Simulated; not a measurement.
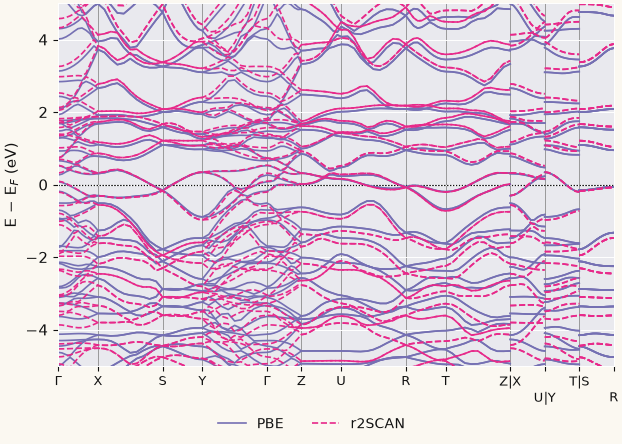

Band structures of TiSiIr, space group Pnma, 12 atoms in the cell, by two methods on the same cell. Each is counted from its own Fermi level.

What changes from one method to the other?

Both give a metal. The 12 bands that come within 1 eV of the Fermi level differ by 0.08 eV on average and by 0.20 eV at most (between Y and Γ).

Settings. PBE: DFT PBE, scalar-relativistic, plane waves, PAW, no spin polarisation, 6×10×6 k mesh, 420 eV cutoff, Gaussian smearing of 0.1 eV. r2SCAN: DFT r2SCAN, scalar-relativistic, plane waves, PAW, no spin polarisation, 6×10×6 k mesh, 500 eV cutoff, Gaussian smearing of 0.1 eV.

Spin-orbit coupling is left out, which matters for Ir.

Run times: of two timed runs behind this (inputs of 12 atoms), the shorter took 6.5 min of wall time and the longer 10 min, on one thread of Arm Neoverse V1. The hosts were shared with other jobs. The program was a development build.
